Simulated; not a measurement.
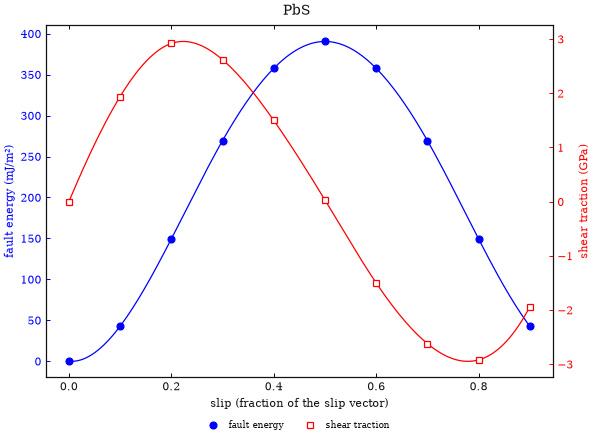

Plotted: fault energy and shear traction against slip for PbS, space group Fm-3m (No. 225).

Structure:
```
CELL_PARAMETERS angstrom
-2.96713 -2.96713 0.00000
2.96713 -2.96713 0.00000
0.00000 0.00000 11.86853
ATOMIC_POSITIONS crystal
Pb 0.50000 0.50000 0.12500
Pb 0.00000 0.00000 0.37500
Pb 0.50000 0.50000 0.62500
Pb 0.00000 0.00000 0.87500
S 0.00000 0.00000 0.12500
S 0.50000 0.50000 0.37500
S 0.00000 0.00000 0.62500
S 0.50000 0.50000 0.87500
```

Computed with an electronic-structure code: rigid slide of a crystal across a plane by tilting cell vector c, one fault a cell, unrelaxed, by plane-wave density functional theory with PAW datasets, free energies less that of the undisturbed cell; scalar-relativistic. Level: PBE with D3(BJ), no spin polarisation.

- wave cutoff: 420 eV
- k mesh: 8×8×3
- occupations: Gaussian
- smearing width: 0.03 eV
- k shift: (0, 0, 0) (mesh steps)
- start: relaxed
- height of the cut: 0 (fraction of cell vector c)
- slip vector: (1, 0) (multiples of cell vectors a and b)

The points at slip 0.6, 0.7, 0.8 and 0.9 follow from computed ones by symmetry.

How high is the barrier to slip, and is there a metastable fault?

Answer. The highest fault energy among the points, a lower bound to the barrier to rigid slip along this vector, is 390 mJ/m² at slip 0.5; no local minimum, hence no metastable fault, shows among the points.

What does the shear traction do across the range?

Answer. It goes from 0.00 GPa at slip 0.0 to −1.94 GPa at 0.9, not monotonically, with a high of 2.92 GPa at 0.2 and a low of −2.92 GPa at 0.8.

What does the calculation give for the spacing at cut?

Answer. 2.97 Å.

Keep in mind: odd k mesh can miss points on the zone edge.

Timing: 6 of the runs behind this (PBE+D3(BJ) single point; inputs of 8 atoms) needed 5.9 to 17 s of wall time each (median 14 s), on 2 threads of Intel Xeon at 2.8 GHz (Skylake/Cascade Lake). Launch command: `dft run input.yaml --threads 2 --pin off --max-ram 5120MiB --backend cpu --events-out ev --progress --plain --runs-dir out`. The hosts were shared, so the times are rough. The program was a development build.
